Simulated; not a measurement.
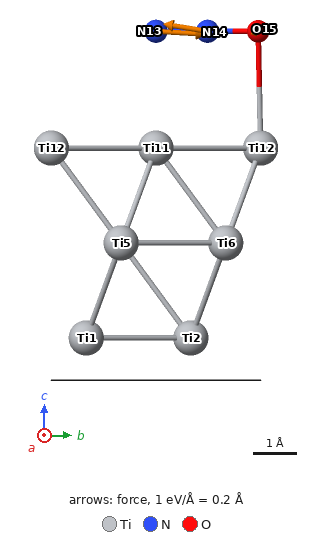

Starting geometry of a slab of composition Ti12N2O (cut from the Fm-3m phase) with the computed forces as orange arrows. The picture is a ball-and-stick view of the cell of the calculation, outlined in the plane, without the vacuum (origin shifted), seen along the a axis.

Case: 1 N2O a cell, flat, over a bridge Ti-Ti site. The slab is the (1 1 1) face of Ti with N2O on it. 4 atoms are held fixed.

Method: DFT PBE+D3(BJ), scalar-relativistic, plane waves, PAW.

Input
```yaml
crystal:
  lattice:
    - [5.7102790035, 0.0, 0.0]
    - [-2.8551395017, 4.9452466797, 0.0]
    - [0.0, 0.0, 22.6624232825]
  atoms:
    - { symbol: Ti, position: [0.3333333333, 0.1666666667, 0.3530072623] }
    - { symbol: Ti, position: [0.3333333333, 0.6666666667, 0.3530072623] }
    - { symbol: Ti, position: [0.8333333333, 0.1666666667, 0.3530072623] }
    - { symbol: Ti, position: [0.8333333333, 0.6666666667, 0.3530072623] }
    - { symbol: Ti, position: [0.6666666667, 0.3333333333, 0.4521482977] }
    - { symbol: Ti, position: [0.6666666667, 0.8333333333, 0.4521482977] }
    - { symbol: Ti, position: [0.1666666667, 0.3333333333, 0.4521482977] }
    - { symbol: Ti, position: [0.1666666667, 0.8333333333, 0.4521482977] }
    - { symbol: Ti, position: [0.0, 0.5, 0.5510880904] }
    - { symbol: Ti, position: [0.0, 0.0, 0.5510880904] }
    - { symbol: Ti, position: [0.5, 0.5, 0.5510880904] }
    - { symbol: Ti, position: [0.5, 0.0, 0.5510880904] }
    - { symbol: "N", position: [0.25, 0.5, 0.6728755959] }
    - { symbol: "N", position: [0.4020570206, 0.7464683474, 0.6728755959] }
    - { symbol: O, position: [0.5513965272, 0.9885473557, 0.6728755959] }
basis:
  ecutwfc: 420
kpoints:
  mp_grid: { grid: [4, 4, 1] }
hamiltonian:
  xc: pbe
  dispersion: d3bj
scf:
  occupations: { method: gaussian, width: 0.1 }
output:
  forces: true
  eigenvalues: true
  write_density: true
  write_potential: true
  elf: true
  volumetric_format: npy
relax:
  adjacent_minimum: "off"
  f_tol: 0.04
  max_steps: 100
  constraints: [{ sites: [0, 1, 2, 3] }]
efield:
  axis: 3
  dipole_correction: true
  ramp_width: 0.04
```

Command:
```bash
dft run input.yaml --threads 4 --pin off --max-ram 10240MiB --backend cpu --events-out ev --progress --plain --runs-dir out
```

### Is this structure relaxed? If not, where do the atoms go?

It isn't relaxed: the largest force vector, on N13, is 6.06 eV/Å. The final displacements have little in common with the starting forces (cosine between the two patterns 0.18). Over 13 accepted moves (15 points after the start) the energy falls by 0.689 eV per cell of the calculation. Largest force component: 6 eV/Å at the start, 0.0079 eV/Å at the end. The line search rejected the trial steps at points 8, 14 of the run, counted from 0. The atom that moves furthest is N13 (1.32 Å at 23° to the normal (+c side)). Largest moves by element: N 1.32 Å, Ti 0.41 Å, O 0.35 Å. The cell stays as it was. Some distances before and after: Ti12–O15 2.780 → 2.231 Å, Ti5–Ti12 2.783 → 3.116 Å, Ti6–Ti12 2.783 → 3.105 Å, N13–N14 1.230 → 1.132 Å. Bond angles that change, for instance: Ti12–O15–N14 90.3° → 123.6°, N13–N14–O15 180.0° → 176.1°. The run took 3.6 min on 4 threads of Intel(R) Xeon(R) Platinum 8488C (Sapphire Rapids), on a shared host, peak memory 1.8 GiB.

Limits of the set-up: the periodic images lie only 5.7 Å apart, so the values are limited by the cell's size.
